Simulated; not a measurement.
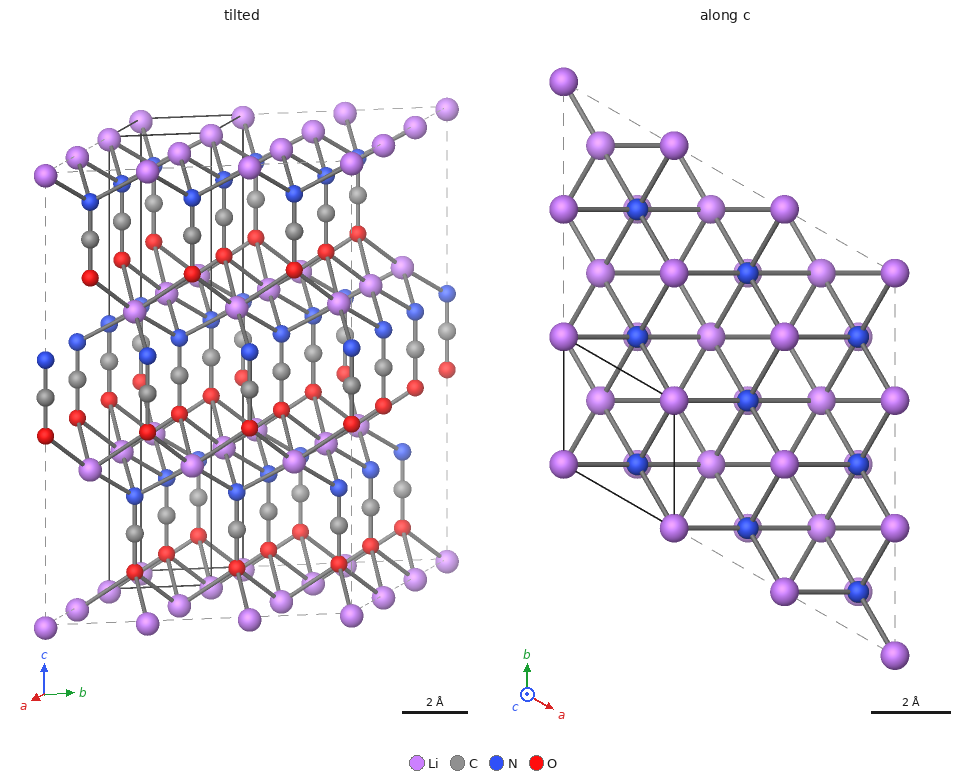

We look at a ball-and-stick model of the crystal slightly off an axis and along the c axis. The picture spans 3×3×1 cells, one conventional unit cell being drawn with solid lines.

LiCNO, space group R3m (No. 160), a = 3.24 Å, b = 3.24 Å, c = 14.25 Å, α = 90.00°, β = 90.00°, γ = 120.00°.

Theory: DFT, r2SCAN, plane waves, PAW. Numerical settings: cutoff 500 eV, k-points about 0.29 Å⁻¹ apart, no spin polarisation.

**What does the calculation say: metal or gapped?**

An insulator at this level, with a gap of 5.35 eV, indirect; the smallest direct gap is 5.51 eV.

**How large is ε∞?**

ε∞ averages 2.4.

Provenance: a structure listed in the Materials Project. Earlier steps of the study may have refined or changed the cell and positions. It was the input of a calculation with the program.

Run time: the run behind this (4 atoms in its input) needed 2.6 min of wall time on 2 threads of Arm Neoverse N1, with a peak memory of 1.3 GiB. The host was shared, so the time is rough. The program was a development build.
